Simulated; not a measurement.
System: wurtzite CdSe, space group P6_3mc, 4 atoms in the cell.

```cif
data_structure
_symmetry_space_group_name_H-M 'P 1'
_symmetry_Int_Tables_number 1
_cell_length_a 4.3000
_cell_length_b 4.3000
_cell_length_c 7.0200
_cell_angle_alpha 90.000
_cell_angle_beta 90.000
_cell_angle_gamma 120.000
_cell_volume 112.41
loop_
_atom_site_label
_atom_site_type_symbol
_atom_site_fract_x
_atom_site_fract_y
_atom_site_fract_z
_atom_site_occupancy
Cd1 Cd 0.66667 0.33333 0.50000 1
Cd2 Cd 0.33333 0.66667 0.00000 1
Se1 Se 0.66667 0.33333 0.88500 1
Se2 Se 0.33333 0.66667 0.38500 1
```

Method: PBE, built-in PAW, spin-orbit coupling, no magnetisation, 5×5×3 k mesh, 420 eV cutoff.

What will the band structure look like? The path is Γ–M–K–Γ–A–L–H–A|L–M|K–H.

The material is gapped. The gap along this path is 0.58 eV and direct: both edges lie at Γ. The top valence band spans 1.8 eV and the lowest conduction band 3.8 eV. The direct gaps are 4.24 eV at L, 0.58 eV at Γ and 6.07 eV at K.

LDA, GGA and most meta-GGA functionals understate gaps. The cell is at 3 GPa in this functional.

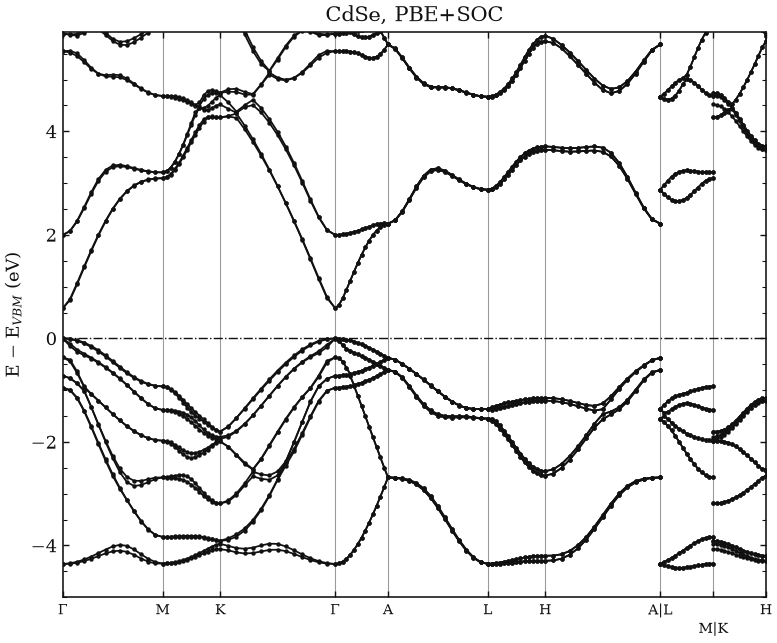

Band structure. Energies are counted from the top of the valence band.

Timing: the PBE band structure with spin-orbit coupling behind this (4 atoms in its input) took 3.7 min (wall time) on 2 threads of Intel Xeon at 2.5 GHz (Skylake/Cascade Lake), with a peak memory of 1.4 GiB. The command was `dft run input.yaml --threads 2 --pin off --max-ram 5632MiB --backend cpu --events-out ev --progress --plain --runs-dir out`. The host was shared, and the program was a development build.
